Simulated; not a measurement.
**Ir: a changed input and its effect**

System: Ir (2 atoms in the cell).
Method of run 1: DFT, PBEsol, plane waves, PAW, no spin polarisation.

The structure derives from a Materials Project entry. Text and figures count atoms from 1; the logs count them from 0 in places.

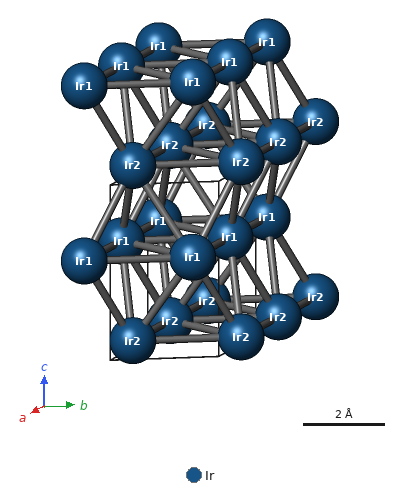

Fig. 1: The input geometry (ball-and-stick view of the cell of the calculation, repeated 3 × 2 × 2, seen slightly off an axis; atoms are numbered from 1 in the order of the input). Near neighbours in the crystal (not all of them lie inside the picture): Ir has 12 Ir at 2.74 to 2.75 Å.

### The input, run 1
```yaml
crystal:
  lattice:
    - [2.7513778946, 0.0, 0.0]
    - [-1.3756889473, 2.3827631521, 0.0]
    - [0.0, 0.0, 4.46229]
  atoms:
    - { symbol: Ir, position: [0.6666666667, 0.3333333333, 0.75] }
    - { symbol: Ir, position: [0.3333333333, 0.6666666667, 0.25] }
basis:
  ecutwfc: 420
  xc_grid: 1
kpoints:
  mp_grid: { grid: [18, 18, 12] }
hamiltonian:
  xc: pbesol
scf:
  occupations: { method: gaussian, width: 0.15 }
output:
  forces: true
  eigenvalues: true
  stress: true
```

Launched with:
```bash
dft run input.yaml --threads 1 --pin off --max-ram 2560MiB --backend cpu --events-out ev --progress --plain --runs-dir out
```

Hardware: 1 thread of AMD EPYC (Zen 3), 32 GiB of memory available, shared host.

### Output, shortened to warnings, some set-up lines, iterations and results (run 1)
```
Basis set: ecut = 420 eV, 573 PW (Γ)
Symmetry: 24 space group operations
k-points: 259 of 3888
Initial density: superposition of atomic densities (neutral atoms: chi_scale 0, normalization atom), corrected by the library's trained network
[...]
SCF iter   1: F=—  HF=-23597.887104 eV  |F-HF|=—  |Δ(HF+E_count)|=         —  Δρ=1.05e-2  dr2=1.80e-2  ethr=1.77e-3  ⟨swp⟩=4.5  Hψ=20465  notcnv=0
SCF iter   2: F=—  HF=-23597.886293 eV  |F-HF|=—  |Δ(HF+E_count)|=   8.11e-4  Δρ=5.98e-3  dr2=5.83e-3  ethr=5.29e-5  ⟨swp⟩=1.2  Hψ=7965  notcnv=0
SCF iter   3: F=—  HF=-23597.885617 eV  |F-HF|=—  |Δ(HF+E_count)|=   6.75e-4  Δρ=3.35e-4  dr2=1.70e-5  ethr=1.71e-5  ⟨swp⟩=2.0  Hψ=7620  notcnv=0
SCF iter   4: F=—  HF=-23597.885627 eV  |F-HF|=—  |Δ(HF+E_count)|=   9.38e-6  Δρ=4.73e-5  dr2=5.07e-7  ethr=5.01e-8  ⟨swp⟩=2.0  Hψ=7806  notcnv=0
SCF iter   5: F=-23597.885627 eV  HF=-23597.885627 eV  |F-HF|=7.09e-10  |Δ(HF+E_count)|=   1.09e-7  Δρ=5.52e-6  dr2=2.72e-9  ethr=1.49e-9  ⟨swp⟩=2.1  Hψ=8326  notcnv=0
SCF iter   6: F=-23597.885627 eV  HF=-23597.885627 eV  |F-HF|=5.46e-11  |Δ(HF+E_count)|=  1.93e-10  Δρ=9.10e-7  dr2=1.13e-10  ethr=7.99e-12  ⟨swp⟩=2.0  Hψ=17778  notcnv=0
SCF 1 converged in 6 iterations: F = -23597.885627 eV  dr2 = 1.13e-10
SCF converged after 6 iterations
Free energy (F): -23597.885627 eV
Harris-Foulkes:  -23597.885627 eV  (|F-HF|=5.46e-11)
Internal energy: -23597.859801 eV  (E = F + TS)
E sigma→0 (E₀):  -23597.872714 eV
Entropy (-TS):   -0.025826 eV (-12.913 meV/atom)
Fermi energy:    24.716142 eV
--- Per-component energies (eV) ---
  E_band       = -201.441643
  E_kinetic    = 1243.661415
  E_local      = -2209.851029  (includes V_loc(G=0)·N_el)
  E_nonlocal   = 151.443793
  E_hartree    = 839.933483
  E_xc         = -531.892008
  E_vxc        = -597.924925  (∫ρ·V_xc dr)
  E_paw        = -18177.161150  (= ΣΔE_a)
  E_vpaw       = -468.637692  (= ΣTr[D̂ρ^β])
  E_aug_tail   = 0.000106  (compensation charges beyond the density's cutoff)
  E_ewald      = -4914.524980
  E_core_change = 0.530570  (= ΣΔE_core)
  E_smearing   = -0.025826  (= −TS)
  E_closure    = 0.000000  (closes the sum)
  Σ components = -23597.885627   (vs F -23597.885627, Δ=0.00e0)
--- Forces (eV/Å), atoms counted from 1 ---
  atom   1  Ir     0.00000000    -0.00000000     0.00000000
  atom   2  Ir     0.00000000     0.00000000     0.00000000
  max |Σ_I F_I| component: 9.25e-18 eV/Å
--- Stress (GPa, compression-positive) ---
      -12.413619       0.000000       0.000000
        0.000000     -12.413619       0.000000
        0.000000       0.000000     -12.660056
  P = ⅓ Tr σ = -12.4958 GPa (-124.958 kbar)
```

For run 2 the input was changed thus:
```diff
-  xc_grid: 1
-  mp_grid: { grid: [18, 18, 12] }
+  mp_grid: { grid: [24, 24, 12] }
```

Predict how the results change.

The free energy of run 2 is 1.1 meV per atom higher, the joint effect of these numerical settings, which can't be told apart here. The number of SCF iterations is the same. The irreducible k-points go from 259 to 427. On the same kind of shared host run 2 took about 1.9 times as long.

### Output, shortened to warnings, some set-up lines, iterations and results (run 2)
```
Basis set: ecut = 420 eV, 573 PW (Γ), exchange–correlation on 40×40×60 points (8 copies of the dense FFT grid, shifted against one another)
Symmetry: 24 space group operations
k-points: 427 of 6912
Initial density: superposition of atomic densities (neutral atoms: chi_scale 0, normalization atom), corrected by the library's trained network
[...]
SCF iter   1: F=—  HF=-23597.884839 eV  |F-HF|=—  |Δ(HF+E_count)|=         —  Δρ=1.05e-2  dr2=1.81e-2  ethr=1.77e-3  ⟨swp⟩=4.5  Hψ=33718  notcnv=0
SCF iter   2: F=—  HF=-23597.884005 eV  |F-HF|=—  |Δ(HF+E_count)|=   8.34e-4  Δρ=6.02e-3  dr2=5.86e-3  ethr=5.33e-5  ⟨swp⟩=1.3  Hψ=13243  notcnv=0
SCF iter   3: F=—  HF=-23597.883316 eV  |F-HF|=—  |Δ(HF+E_count)|=   6.89e-4  Δρ=3.36e-4  dr2=1.69e-5  ethr=1.72e-5  ⟨swp⟩=2.0  Hψ=12570  notcnv=0
SCF iter   4: F=—  HF=-23597.883340 eV  |F-HF|=—  |Δ(HF+E_count)|=   2.39e-5  Δρ=4.71e-5  dr2=5.06e-7  ethr=4.97e-8  ⟨swp⟩=2.0  Hψ=12875  notcnv=0
SCF iter   5: F=-23597.883339 eV  HF=-23597.883339 eV  |F-HF|=6.44e-10  |Δ(HF+E_count)|=   1.12e-7  Δρ=5.59e-6  dr2=2.76e-9  ethr=1.49e-9  ⟨swp⟩=2.1  Hψ=13752  notcnv=0
SCF iter   6: F=-23597.883339 eV  HF=-23597.883339 eV  |F-HF|=2.91e-11  |Δ(HF+E_count)|=  1.38e-10  Δρ=7.83e-7  dr2=7.72e-11  ethr=8.11e-12  ⟨swp⟩=2.0  Hψ=28809  notcnv=0
SCF 1 converged in 6 iterations: F = -23597.883339 eV  dr2 = 7.72e-11
SCF converged after 6 iterations
Free energy (F): -23597.883339 eV
Harris-Foulkes:  -23597.883339 eV  (|F-HF|=2.91e-11)
Internal energy: -23597.856421 eV  (E = F + TS)
E sigma→0 (E₀):  -23597.869880 eV
Entropy (-TS):   -0.026918 eV (-13.459 meV/atom)
Fermi energy:    24.712928 eV
--- Per-component energies (eV) ---
  E_band       = -201.447241
  E_kinetic    = 1243.659772
  E_local      = -2209.834712  (includes V_loc(G=0)·N_el)
  E_nonlocal   = 151.440934
  E_hartree    = 839.923575
  E_xc         = -531.891375
  E_vxc        = -597.924046  (∫ρ·V_xc dr)
  E_paw        = -18177.160310  (= ΣΔE_a)
  E_vpaw       = -468.636144  (= ΣTr[D̂ρ^β])
  E_aug_tail   = 0.000106  (compensation charges beyond the density's cutoff)
  E_ewald      = -4914.524980
  E_core_change = 0.530570  (= ΣΔE_core)
  E_smearing   = -0.026918  (= −TS)
  E_closure    = 0.000000  (closes the sum)
  Σ components = -23597.883339   (vs F -23597.883339, Δ=0.00e0)
--- Forces (eV/Å), atoms counted from 1 ---
  atom   1  Ir    -0.00000000    -0.00000000     0.00000000
  atom   2  Ir    -0.00000000     0.00000000     0.00000000
  max |Σ_I F_I| component: 2.78e-17 eV/Å
--- Stress (GPa, compression-positive) ---
      -12.472736       0.000000       0.000000
       -0.000000     -12.472736       0.000000
        0.000000       0.000000     -12.471495
  P = ⅓ Tr σ = -12.4723 GPa (-124.723 kbar)
```

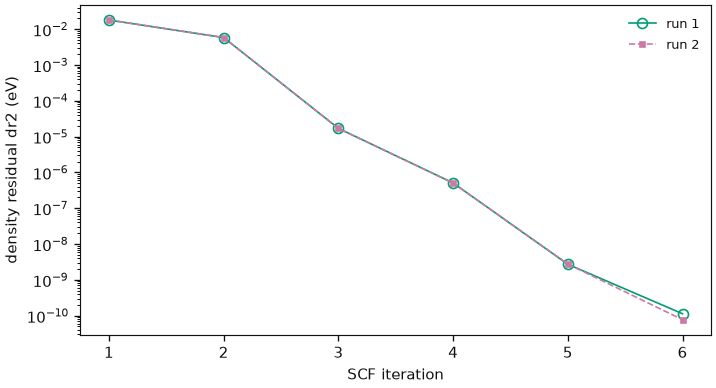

Fig. 2: Convergence of the two runs: density residual dr2 against the SCF iteration. Run 1 takes 6 iterations in all, and run 2 takes 6.

### The two runs side by side

```tsv
quantity	run 1	run 2
outcome	converged	converged
free energy per atom (eV)	−11798.9428	−11798.9417
energy per atom, smearing taken to zero (eV)	−11798.9364	−11798.9349
gap on the mesh (eV)	0.00	0.00
pressure (GPa)	−12.50	−12.47
largest force (eV/Å)	0.000	0.000
SCF iterations	6	6
irreducible k-points	259	427
plane waves at Γ	573	573
wall time (shared host)	4.5 s	8.3 s
```

For both runs: Spin–orbit coupling is left out, which matters for Ir. The cell is under a tension of 12.5 GPa at this level, so it is not at its equilibrium volume.
